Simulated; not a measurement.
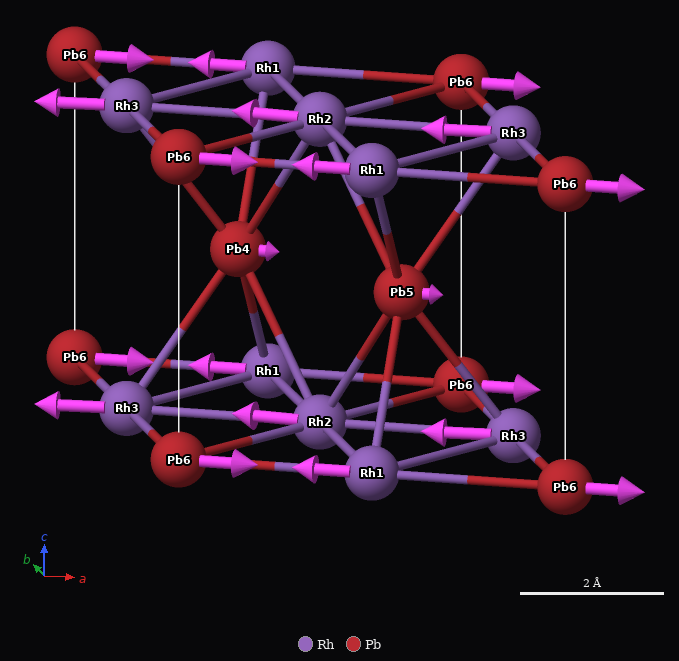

One vibrational mode of a crystal of RhPb at the zone centre. The pink arrows are the displacements of the atoms (eigenvector over the root of the mass), of arbitrary overall length and sign. Style: ball-and-stick. Shown: the cell of the calculation, slightly off an axis.

These are results of DFT LDA, scalar-relativistic, plane waves, PAW, not measurements. Set-up: plane-wave cutoff 420 eV; k-point mesh 6 × 6 × 8; occupations fermi dirac; smearing width 0.15 eV; no spin polarisation.

The frequencies depend somewhat on the k-mesh and the smearing.

### What mode is this, and where does it lie in the spectrum?

This is the E₁u mode (doubly degenerate; one member of the set is drawn) at 3.79 THz, optical level 6 of 10, counted from below (1 lower level is imaginary, so the structure is unstable), infrared-active by symmetry. The kinetic energy is shared as Rh 61 %, Pb 39 %. In this calculation the crystal has no gap, so free carriers would screen its infrared response.

Cost: the LDA phonon run behind this took 4.1 min on 2 threads of Arm Neoverse V2, with a peak memory of 1.5 GiB. Command: `dft run input.yaml --threads 2 --pin off --max-ram 6144MiB --backend cpu --events-out ev --progress --plain --runs-dir out`. The host was shared, so the time is rough. The program was a development build.
